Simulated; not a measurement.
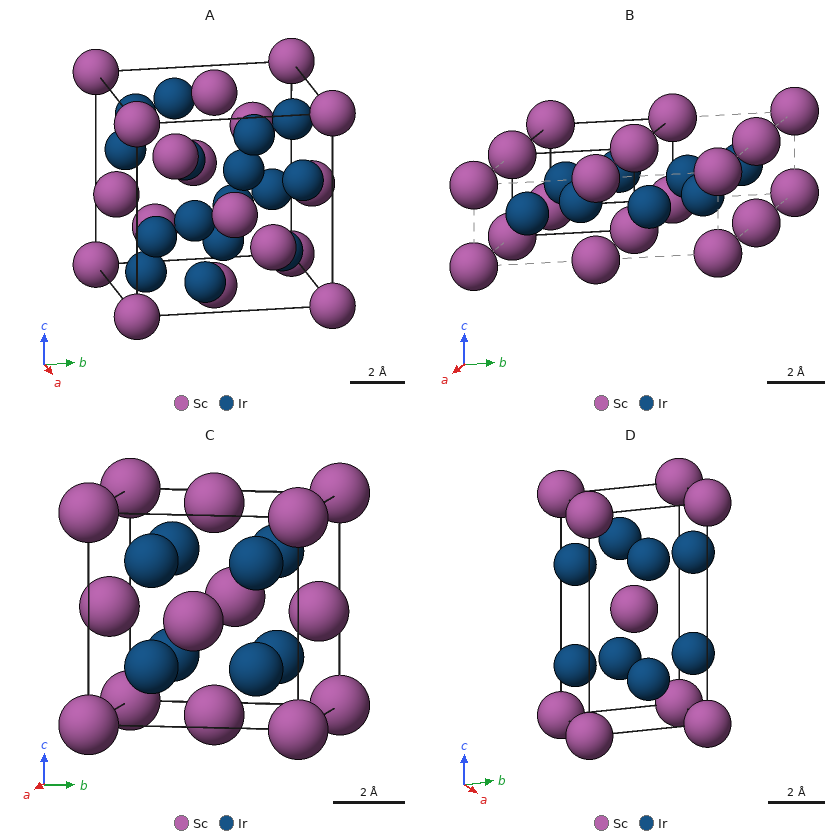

Four structures of ScIr2, each relaxed to rest (conventional cells in solid outline, small ones repeated, each panel with its own scale). Method: DFT PBE, scalar-relativistic, plane waves, PAW, without spin polarisation.

Question: Give the type and space group of each panel.

Answer: A: cubic Laves phase (C15, MgCu₂ type), Fd-3m; B: AlB₂ type, P6/mmm; C: fluorite (CaF₂ type), Fm-3m; D: 6 atoms a cell on a body-centred orthorhombic lattice, Immm.

Question: Which of these is lowest in energy, and how far above it do the others lie?

Answer: A, then B (+185 meV/atom), D (+375 meV/atom) and C (+873 meV/atom), energies at zero smearing.

Question: Collect the results in a table.

Answer:
| panel | structure | E − E(lowest) (meV/atom) | volume (Å³/atom) | gap (eV) |
| --- | --- | --- | --- | --- |
| A | Fd-3m | 0 | 16.9 | metal |
| B | P6/mmm | 185 | 16.7 | metal |
| D | Immm | 375 | 17.9 | metal |
| C | Fm-3m | 873 | 18.5 | metal |

Some of these may be structure types tried for this composition rather than known phases, and the most stable form need not be among them. Gaps are taken on the k-mesh or band path of each run.

Timing: 4 timed runs behind this (PBE cell relaxation; inputs of 3 to 6 atoms) took 23 s to 9.8 min of wall time each, on 1 to 2 threads of various Arm Neoverse and Intel Xeon processors. The hosts were shared with other jobs. The program was a development build.
